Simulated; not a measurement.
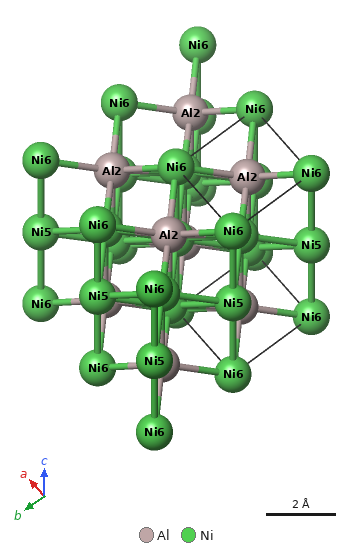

Reference structure: a symmetric starting cell of AlNi₂. Style: ball-and-stick. Shown: the cell of the calculation, repeated 2 × 2 × 1 with one cell outlined, from a free direction.

These are results of DFT PBE, scalar-relativistic, plane waves, PAW, not measurements. Settings: plane-wave cutoff 420 eV; k-point mesh 12 × 12 × 8; occupations gaussian; smearing width 0.1 eV; no spin polarisation.

Change: The cell is strained by −1.0 % along c and +0.5 % across it (volume −0.1 %) and atoms are displaced by up to 0.05 Å (root mean square over those that move 0.04 Å) relative to the cell: Al1 0.02 Å along −c, Ni4 0.05 Å along −c. No relaxation follows. The starting cell wasn't computed here and needn't be at equilibrium, so the pressure needn't be due to the change alone.

Input file:
```yaml
crystal:
  lattice:
    - [3.992164218, 0.0, 0.0]
    - [-1.996082109, 3.4573156289, 0.0]
    - [0.0, 0.0, 4.8531074005]
  atoms:
    - { symbol: Al, position: [0.3333333333, 0.6666666667, 0.1866430669] }
    - { symbol: Al, position: [0.6666666667, 0.3333333333, 0.8133569331] }
    - { symbol: Ni, position: [0.3333333333, 0.6666666667, 0.6952005606] }
    - { symbol: Ni, position: [0.6666666667, 0.3333333333, 0.3047994394] }
    - { symbol: Ni, position: [0.0, 0.0, 0.5] }
    - { symbol: Ni, position: [0.0, 0.0, 0.0] }
basis:
  ecutwfc: 420
kpoints:
  mp_grid: { grid: [12, 12, 8] }
hamiltonian:
  xc: pbe
scf:
  occupations: { method: gaussian, width: 0.1 }
output:
  forces: true
  stress: true
  eigenvalues: true
```

Launched with:
```bash
dft run input.yaml --threads 1 --pin off --max-ram 2560MiB --backend cpu --events-out ev --progress --plain --runs-dir out
```

> Predict the response.

Some distances before and after: Al–Ni 2.476 → 2.385 to 2.476 Å, Al–Ni 2.429 → 2.468 Å, Ni–Ni 2.766 → 2.739 Å, Ni–Ni 2.452 → 2.427 Å. The space group stays P-3m1 (No. 164). The pressure is 7.6 GPa (not all of it need come from the change, since the unchanged cell can be under pressure at this level too). The principal stresses (compression positive) are 11.2 GPa along c and 5.9 GPa across it. The largest forces, 0.48 eV/Å, act on Al1, Al2, Ni3 and Ni4; on Al1 it points along +c. The forces mostly point back along the displacements (cosine −0.88).

Timing: the PBE single point behind this (6 atoms in its input) needed 14 s of wall time on one thread (processor not recorded). The program was a development build.
